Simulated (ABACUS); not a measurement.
# A series of single points on TiB2

System: TiB2 (P6/mmm, 3 atoms in the cell).
Method: Kohn-Sham DFT of a periodic cell, PBE, PseudoDojo NC SR 0.4.1 PBE standard, no spin polarisation (ABACUS 3.10.1).

The 7 runs differ only in the geometry, by an even scaling of the cell at fixed fractional positions. The structure derives from an entry of the Crystallography Open Database.

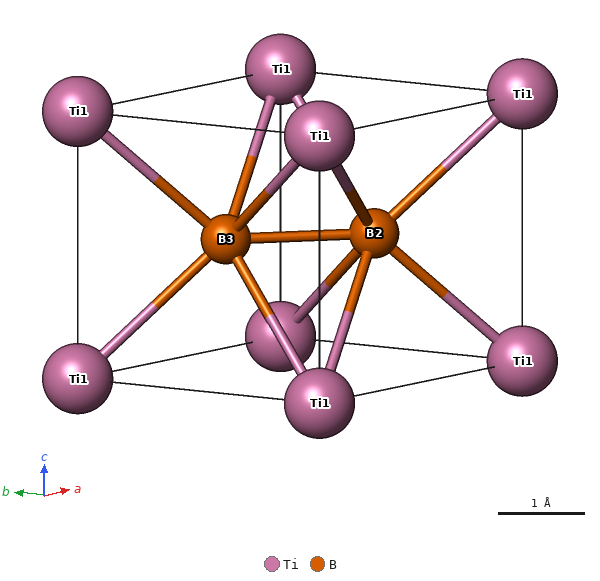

Figure 1. The structure of run 4 (ball-and-stick view of the cell of the calculation, seen at an oblique angle; atoms are numbered from 1 in the order of the input).

### The input of run 4
```
INPUT_PARAMETERS
suffix              TiB2
calculation         scf
basis_type          pw
pseudo_dir          ./
symmetry            1
dft_functional      pbe
ecutwfc             84
pseudo_rcut         10
nspin               1
nbands              13
ks_solver           dav
smearing_method     fd
smearing_sigma      0.00367493
scf_thr             1e-08
scf_nmax            100
mixing_type         broyden
mixing_beta         0.7
cal_force           1
cal_stress          1
kpar                4
```

### File STRU of run 4
```
ATOMIC_SPECIES
Ti 47.8670 Ti.upf
B 10.8100 B.upf

LATTICE_CONSTANT
1.8897261246

LATTICE_VECTORS
3.0292000000 0.0000000000 0.0000000000
-1.5146000000 2.6233641531 0.0000000000
0.0000000000 0.0000000000 3.2284000000

ATOMIC_POSITIONS
Direct

Ti
0.0
1
0.0000000000 0.0000000000 0.0000000000 1 1 1

B
0.0
2
0.6666666667 0.3333333333 0.5000000000 1 1 1
0.3333333333 0.6666666667 0.5000000000 1 1 1
```

### File KPT of run 4
```
K_POINTS
0
Gamma
10 10 8 0 0 0
```

Command:
```bash
OMP_NUM_THREADS=1 mpirun -np 4 abacus > log
```

Run 5 differs from it as follows:
```diff
-3.0292000000 0.0000000000 0.0000000000
--1.5146000000 2.6233641531 0.0000000000
-0.0000000000 0.0000000000 3.2284000000
+3.0492615118 0.0000000000 0.0000000000
+-1.5246307559 2.6407379320 0.0000000000
+0.0000000000 0.0000000000 3.2497807555
```

### Results, with one run withheld

```tsv
run	volume per atom (Å³)	free energy per atom, from the lowest run given (meV)	pressure (GPa)
1	8.039	27.86	18.01
2	8.210	12.15	11.49
3	8.381	3.06	5.58
4	8.552	0.00	0.21
5	8.723	?	?
6	8.894	9.75	−9.09
7	9.065	21.61	−13.11
```

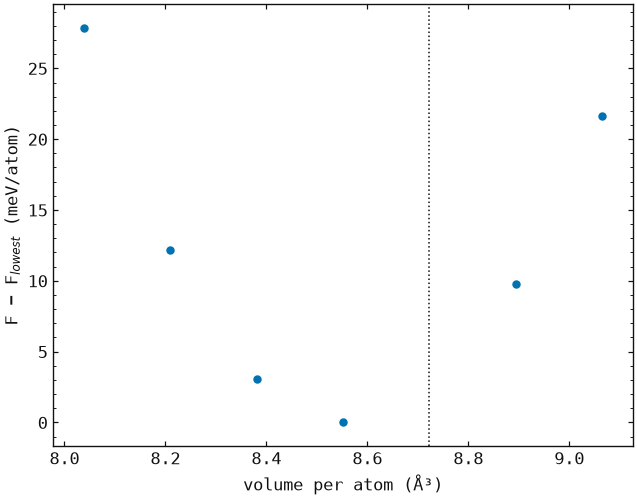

Figure 2. Free energy per atom of the runs given; the dotted line marks run 5.

What should run 5 give?

A cubic polynomial in V^(−2/3) (the Birch–Murnaghan form), fitted to the 6 runs given, misses them by under 0.01 meV per atom. With x = V^(−2/3) − 0.23989 Å⁻², it reads F = 0.21556 + 488.6 x + 2.6792e+05 x² − 93417 x³ (meV per atom). At run 5 it gives 2.39 meV per atom, and the run itself gives 2.40. The slope of the fit gives a pressure −dF/dV of −4.64 GPa there, and the run prints −4.66 GPa. The fit has its minimum at 8.560 Å³ per atom, where V d²F/dV² gives 255 GPa. Cell shape and fractional positions are held, so this is the stiffness under even scaling; the relaxed bulk modulus wasn't computed.

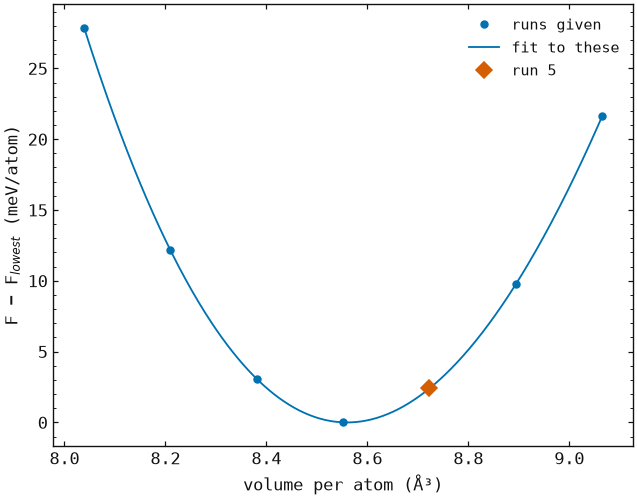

Figure 3. The fit and the withheld run.

### Some lines of the output (run 5)
```
[...]
                             Volume (A^3) = 26.1682
 E_Fermi        1.1602603982         15.7861525794
 E_Fermi        0.9808087496         13.3445876435
 E_Fermi        1.1061567155         15.0500342119
 E_Fermi        1.0920035088         14.8574699564
 E_Fermi        1.0881930283         14.8056257093
 E_Fermi        1.0886110713         14.8113134762
 E_Fermi        1.0885907747         14.8110373260
 E_KS(sigma->0) -130.7080575380      -1778.3743570287
 E_Fermi        1.0886360868         14.8116538292
 final etot is -1778.3775486 eV
 EFERMI = 14.811653829 eV
 TOTAL-PRESSURE: -46.593766 KBAR
 !FINAL_ETOT_IS -1778.3775486069898761 eV
```

Time and hardware: 7 timed runs behind this (PBE equation of state; inputs of 3 atoms) needed 11 to 14 s of wall time each (median 12 s), on 4 MPI ranks of AMD EPYC 7R13 (Zen 3). The hosts were shared, so the times are rough.
